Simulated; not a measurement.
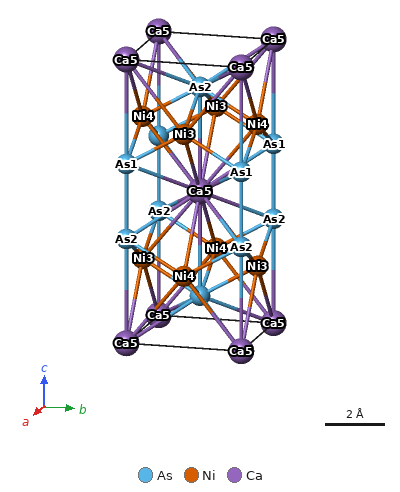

Fig. 1: The input geometry of run A (ball-and-stick view of the cell 2 times as large as that of the calculation, set on its symmetry axes, seen slightly off an axis; atoms are numbered from 1 in the order of the input).

## What a change does: single-point calculation on CaNi2As2

System: CaNi2As2 (I4/mmm, 5 atoms in the cell).
Method of run A: Kohn-Sham DFT of a periodic cell, PBE, built-in PAW, spin-polarised.

The structure derives from a Materials Project entry. Text and figures count atoms from 1; the logs count them from 0 in places.

Input file, run A:
```yaml
crystal:
  lattice:
    - [-2.0284436171, 2.0284436171, 4.9731186987]
    - [2.0284436171, -2.0284436171, 4.9731186987]
    - [2.0284436171, 2.0284436171, -4.9731186987]
  atoms:
    - { symbol: As, position: [0.6321982, 0.6321982, 0.0] }
    - { symbol: As, position: [0.3678018, 0.3678018, 0.0] }
    - { symbol: Ni, position: [0.25, 0.75, 0.5], spin: 1.0 }
    - { symbol: Ni, position: [0.75, 0.25, 0.5], spin: 1.0 }
    - { symbol: Ca, position: [0.0, 0.0, 0.0] }
hamiltonian:
  xc: pbe
  pseudopotentials: { kind: paw }
magnetization:
  spin_polarized: true
kpoints:
  mp_grid: { grid: [7, 7, 7] }
scf:
  occupations: { method: fermi_dirac, width: 0.05 }
output:
  forces: true
  stress: true
  eigenvalues: true
  write_density: true
  write_potential: true
  elf: true
  volumetric_format: npy
```

Command:
```bash
dft run input.yaml --threads 2 --pin off --max-ram 5120MiB --backend cpu --events-out ev --progress --plain --runs-dir out
```

Hardware: 2 threads of Arm Neoverse N1, 16 GiB of memory available, shared host.

Output, shortened to warnings, some set-up lines, iterations and results (run A):
```
WARN: the starting moments were not kept: the SCF closed with an absolute magnetisation of 6.0e-7 μB, where they sum to 2 μB in size (2 sites). That is at most 0.1 of that sum. Measured as dr2_m measures the in/out step, that magnetisation stands 2.2e-13 eV from none, at or under the dr2_threshold of 1.0e-7 eV: it is no larger than a step whose dr2_m would equal this threshold. The system may …
Basis set: ecut = 420 eV, 1621 PW (Γ), exchange–correlation on 80×80×80 points (8 copies of the dense FFT grid, shifted against one another)
Symmetry: 16 space group operations
k-points: 40 of 343
Initial density: superposition of atomic densities (chi_scale 0.1, normalization cell, long waves kept (reshape's long-wave potential 0.00 eV rms))
[...]
SCF iter   1: F=—  HF=-23211.336360 eV  |F-HF|=—  |Δ(HF+E_count)|=         —  Δρ=7.93e-2 (↑7.93e-2 ↓2.92e-2)  dr2=9.26e0  dr2_m=7.35e-1  M=1.012 μB ∫|m|=1.131 μB  β_m=0.30  …
SCF iter   2: F=—  HF=-23208.745991 eV  |F-HF|=—  |Δ(HF+E_count)|=    2.59e0  Δρ=6.68e-2 (↑3.51e-2 ↓6.68e-2)  dr2=1.58e0  dr2_m=1.75e0  M=0.328 μB ∫|m|=0.445 μB  β_m=0.33  …
SCF iter   3: F=—  HF=-23210.070155 eV  |F-HF|=—  |Δ(HF+E_count)|=    1.32e0  Δρ=4.77e-2 (↑3.21e-2 ↓4.77e-2)  dr2=6.74e-1  dr2_m=1.11e0  M=0.188 μB ∫|m|=0.302 μB  β_m=0.13  …
SCF iter   4: F=—  HF=-23210.728475 eV  |F-HF|=—  |Δ(HF+E_count)|=   6.58e-1  Δρ=3.91e-2 (↑2.56e-2 ↓3.91e-2)  dr2=5.13e-1  dr2_m=7.29e-1  M=0.123 μB ∫|m|=0.221 μB  β_m=0.29  …
SCF iter   5: F=—  HF=-23211.761202 eV  |F-HF|=—  |Δ(HF+E_count)|=    1.03e0  Δρ=1.35e-2 (↑1.35e-2 ↓1.25e-2)  dr2=1.22e-1  dr2_m=1.09e-1  M=0.033 μB ∫|m|=0.079 μB  β_m=0.55  …
[... 6 lines ...]
SCF iter  12: F=—  HF=-23211.903476 eV  |F-HF|=—  |Δ(HF+E_count)|=   2.73e-6  Δρ=9.28e-5 (↑7.82e-5 ↓9.28e-5)  dr2=1.81e-5  dr2_m=4.58e-8  M=0.000 μB ∫|m|=0.000 μB  β_m=0.90  …
SCF iter  13: F=—  HF=-23211.903474 eV  |F-HF|=—  |Δ(HF+E_count)|=   1.86e-6  Δρ=3.26e-5 (↑2.88e-5 ↓3.26e-5)  dr2=2.39e-6  dr2_m=3.29e-9  M=0.000 μB ∫|m|=0.000 μB  β_m=0.82  …
SCF iter  14: F=—  HF=-23211.903473 eV  |F-HF|=—  |Δ(HF+E_count)|=   2.86e-7  Δρ=4.56e-6 (↑4.00e-6 ↓4.56e-6)  dr2=5.69e-8  dr2_m=8.68e-11  M=0.000 μB ∫|m|=0.000 μB  β_m=0.91  …
SCF iter  15: F=-23211.903473 eV  HF=-23211.903473 eV  |F-HF|=4.40e-8  |Δ(HF+E_count)|=   1.67e-9  Δρ=4.27e-6 (↑4.22e-6 ↓4.27e-6)  dr2=4.57e-8  dr2_m=6.44e-13  M=0.000 μB …
SCF 1 converged in 15 iterations: F = -23211.903473 eV  dr2 = 4.57e-8
WARN: the starting moments were not kept: the SCF closed with an absolute magnetisation of 6.0e-7 μB, where they sum to 2 μB in size (2 sites). That is at most 0.1 of that sum. Measured as dr2_m measures the in/out step, that magnetisation stands 2.2e-13 eV from none, at or under the dr2_threshold …
SCF converged after 15 iterations
Magnetization: 0.0000 μB (38.0000 up, 38.0000 down)
Absolute magnetization: 0.0000 μB (∫|ρ↑−ρ↓|, with the PAW one-centre terms)
Spin contamination: 0.0000 ħ² per cell (⟨S²⟩ above its minimum at these occupations)
Per-site moments (μB) at R_I (Å): [(-1.0992256926189677e-8, 0.9662920110817868), (-1.099225696030027e-8, 0.9662920110817869), (1.965530532837086e-7, 0.9662920110817868), (1.9655305327288988e-7, 0.9662920110817868), (-2.7836889440735006e-8, 1.3017014105806157)]
Free energy (F): -23211.903473 eV
Harris-Foulkes:  -23211.903473 eV  (|F-HF|=4.40e-8)
Internal energy: -23211.885823 eV  (E = F + TS)
E sigma→0 (E₀):  -23211.894648 eV
Entropy (-TS):   -0.017651 eV (-3.530 meV/atom)
Fermi energy:    13.615681 eV
--- Per-component energies (eV) ---
  E_band       = -1195.725839
  E_kinetic    = 1059.029610
  E_local      = -13108.493329  (includes V_loc(G=0)·N_el)
  E_nonlocal   = 5.875639
  E_hartree    = 6036.540975
[...]
```

For run B the input was changed thus:
```diff
-  mp_grid: { grid: [7, 7, 7] }
+  mp_grid: { grid: [9, 9, 9] }
+basis:
+  ecutwfc: "300 eV"
```

How does run B compare with run A?

The free energy of run B is 144.1 meV per atom higher, the joint effect of these numerical settings. The largest force goes from 0.253 to 0.204 eV/Å. The number of SCF iterations is the same. The irreducible k-points go from 40 to 75. The plane waves at Γ go from 1621 to 943.

Output, shortened to warnings, some set-up lines, iterations and results (run B):
```
Warning: basis.ecutwfc = 300 eV is below the records' recommended 420 eV, and the density's cutoff is lower with it unless basis.ecutrho_ratio is high enough to keep the records' density cutoff: compare with a run at a higher cutoff
WARN: the starting moments were not kept: the SCF closed with an absolute magnetisation of 4.0e-7 μB, where they sum to 2 μB in size (2 sites). That is at most 0.1 of that sum. Measured as dr2_m measures the in/out step, that magnetisation stands 7.3e-14 eV from none, at or under the dr2_threshold of 1.0e-7 eV: it is no larger than a step whose dr2_m would equal this threshold. The system may …
Basis set: ecut = 300 eV, 943 PW (Γ), exchange–correlation on 72×72×72 points (8 copies of the dense FFT grid, shifted against one another)
Symmetry: 16 space group operations
k-points: 75 of 729
Initial density: superposition of atomic densities (chi_scale 0.1, normalization cell, long waves kept (reshape's long-wave potential 0.00 eV rms))
[...]
SCF iter   1: F=—  HF=-23210.623493 eV  |F-HF|=—  |Δ(HF+E_count)|=         —  Δρ=8.25e-2 (↑8.25e-2 ↓2.57e-2)  dr2=8.48e0  dr2_m=9.78e-1  M=0.875 μB ∫|m|=1.007 μB  β_m=0.30  …
SCF iter   2: F=—  HF=-23208.061861 eV  |F-HF|=—  |Δ(HF+E_count)|=    2.56e0  Δρ=7.19e-2 (↑3.09e-2 ↓7.19e-2)  dr2=1.98e0  dr2_m=1.76e0  M=0.292 μB ∫|m|=0.401 μB  β_m=0.33  …
SCF iter   3: F=—  HF=-23209.423998 eV  |F-HF|=—  |Δ(HF+E_count)|=    1.36e0  Δρ=5.09e-2 (↑2.71e-2 ↓5.09e-2)  dr2=8.89e-1  dr2_m=1.06e0  M=0.189 μB ∫|m|=0.284 μB  β_m=0.12  …
SCF iter   4: F=—  HF=-23210.108029 eV  |F-HF|=—  |Δ(HF+E_count)|=   6.84e-1  Δρ=3.74e-2 (↑2.72e-2 ↓3.74e-2)  dr2=4.97e-1  dr2_m=7.22e-1  M=0.145 μB ∫|m|=0.227 μB  β_m=0.22  …
SCF iter   5: F=—  HF=-23211.008460 eV  |F-HF|=—  |Δ(HF+E_count)|=   9.00e-1  Δρ=1.90e-2 (↑1.90e-2 ↓1.28e-2)  dr2=1.36e-1  dr2_m=1.66e-1  M=0.057 μB ∫|m|=0.106 μB  β_m=0.51  …
[... 6 lines ...]
SCF iter  12: F=—  HF=-23211.182742 eV  |F-HF|=—  |Δ(HF+E_count)|=   1.85e-6  Δρ=3.25e-5 (↑3.01e-5 ↓3.25e-5)  dr2=2.79e-6  dr2_m=1.32e-9  M=0.000 μB ∫|m|=0.000 μB  β_m=0.83  …
SCF iter  13: F=—  HF=-23211.182742 eV  |F-HF|=—  |Δ(HF+E_count)|=   5.33e-7  Δρ=7.49e-6 (↑6.39e-6 ↓7.49e-6)  dr2=1.74e-7  dr2_m=4.02e-10  M=0.000 μB ∫|m|=0.000 μB  β_m=0.92  …
SCF iter  14: F=—  HF=-23211.182742 eV  |F-HF|=—  |Δ(HF+E_count)|=   3.17e-9  Δρ=4.97e-6 (↑4.74e-6 ↓4.97e-6)  dr2=6.84e-8  dr2_m=2.15e-11  M=0.000 μB ∫|m|=0.000 μB  β_m=0.96  …
SCF iter  15: F=-23211.182742 eV  HF=-23211.182742 eV  |F-HF|=2.55e-11  |Δ(HF+E_count)|=   7.44e-9  Δρ=2.58e-7 (↑2.54e-7 ↓2.58e-7)  dr2=1.82e-10  dr2_m=2.13e-13  M=0.000 μB …
SCF 1 converged in 15 iterations: F = -23211.182742 eV  dr2 = 1.82e-10
WARN: the starting moments were not kept: the SCF closed with an absolute magnetisation of 4.0e-7 μB, where they sum to 2 μB in size (2 sites). That is at most 0.1 of that sum. Measured as dr2_m measures the in/out step, that magnetisation stands 7.3e-14 eV from none, at or under the dr2_threshold …
SCF converged after 15 iterations
Magnetization: 0.0000 μB (38.0000 up, 38.0000 down)
Absolute magnetization: 0.0000 μB (∫|ρ↑−ρ↓|, with the PAW one-centre terms)
Spin contamination: 0.0000 ħ² per cell (⟨S²⟩ above its minimum at these occupations)
Per-site moments (μB) at R_I (Å): [(-5.625743189909163e-9, 0.9662920110817868), (-5.6257431507052495e-9, 0.9662920110817869), (9.629812361113237e-8, 0.9662920110817868), (9.629812359553684e-8, 0.9662920110817868), (1.4809658667502857e-8, 1.3017014105806157)]
Free energy (F): -23211.182742 eV
Harris-Foulkes:  -23211.182742 eV  (|F-HF|=2.55e-11)
Internal energy: -23211.163809 eV  (E = F + TS)
E sigma→0 (E₀):  -23211.173275 eV
Entropy (-TS):   -0.018933 eV (-3.787 meV/atom)
Fermi energy:    13.588578 eV
--- Per-component energies (eV) ---
  E_band       = -1200.337958
  E_kinetic    = 1061.094445
  E_local      = -13127.630511  (includes V_loc(G=0)·N_el)
  E_nonlocal   = 27.111187
  E_hartree    = 6052.291549
[...]
```

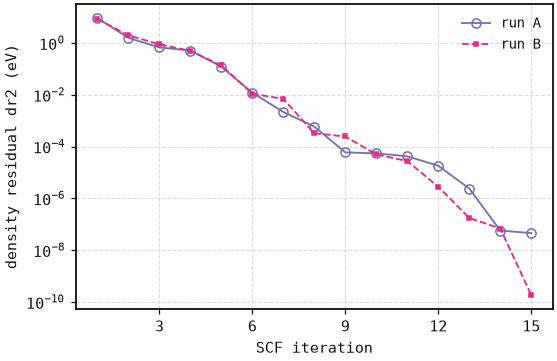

Fig. 2: Convergence of the two runs: density residual dr2 against the SCF iteration. Run A takes 15 iterations in all, and run B takes 15.

The two runs side by side:

```csv
quantity,run A,run B
outcome,converged,converged
free energy per atom (eV),−4642.3807,−4642.2365
"energy per atom, smearing taken to zero (eV)",−4642.3789,−4642.2347
gap on the mesh (eV),0.00,0.00
net moment of the cell (μB),0.00,0.00
absolute moment of the cell (μB),0.00,0.00
pressure (GPa),2.82,2.90
largest force (eV/Å),0.253,0.204
SCF iterations,15,15
irreducible k-points,40,75
plane waves at Γ,1621,943
wall time (shared host),37 s,37 s
```

For run A: Warnings: starting moments were lost or changed. For run B: Warnings: the cutoff is below the recommended one; starting moments were lost or changed.
